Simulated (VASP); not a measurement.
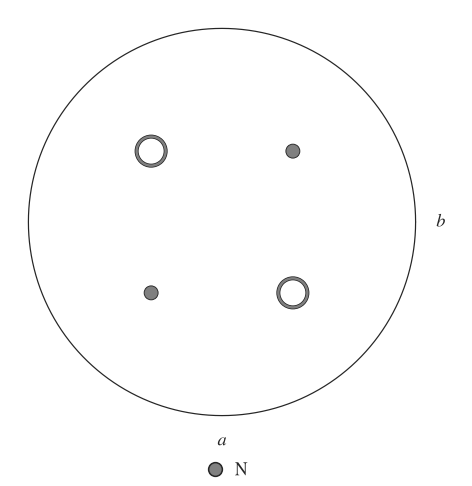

Crystal: BN, coordinates from a relaxation with VASP 6.6.1, VASP Kohn-Sham DFT of a periodic cell, BLYP with D3(BJ), VASP PAW PBE potentials, recommended. Directions from one boron atom at (1/4, 1/4, 1/4) to its bonded neighbours, in stereographic projection down c (filled: above the plane of the page or in it, open: below). The drawing is computed from the coordinates (standard cell, symmetry found to 0.002 Å).

Neighbours are counted up to 1.80 Å for N.

```yaml
crystal:
  lattice:
    - [3.61036, 0.00000, 0.00000]
    - [0.00000, 3.61036, 0.00000]
    - [0.00000, 0.00000, 3.61036]
  atoms:
    - { symbol: N, position: [0.50000, 0.50000, 0.00000] }
    - { symbol: B, position: [0.25000, 0.25000, 0.25000] }
    - { symbol: N, position: [0.50000, 0.00000, 0.50000] }
    - { symbol: B, position: [0.25000, 0.75000, 0.75000] }
    - { symbol: N, position: [0.00000, 0.50000, 0.50000] }
    - { symbol: B, position: [0.75000, 0.25000, 0.75000] }
    - { symbol: N, position: [0.00000, 0.00000, 0.00000] }
    - { symbol: B, position: [0.75000, 0.75000, 0.25000] }
```

**How many neighbours are there, and at what angles?**

4: 4 N at 1.56 Å. Angles between bonds: 109° (6×).

**What is the site's symmetry in the crystal?**

Point group -43m (Td), order 24: three −4 axes, four threefold axes, six mirror planes. In F-43m, No. 216 this is Wyckoff position 4c.

Time and hardware: the BLYP+D3(BJ) cell relaxation behind this (2 atoms in its input) took 38 s (wall time) on one MPI rank of Intel Xeon Platinum 8488C (Sapphire Rapids). Command: `mpirun -np 1 vasp_std > vasp.out`. The host was shared with other jobs, which can slow a run.
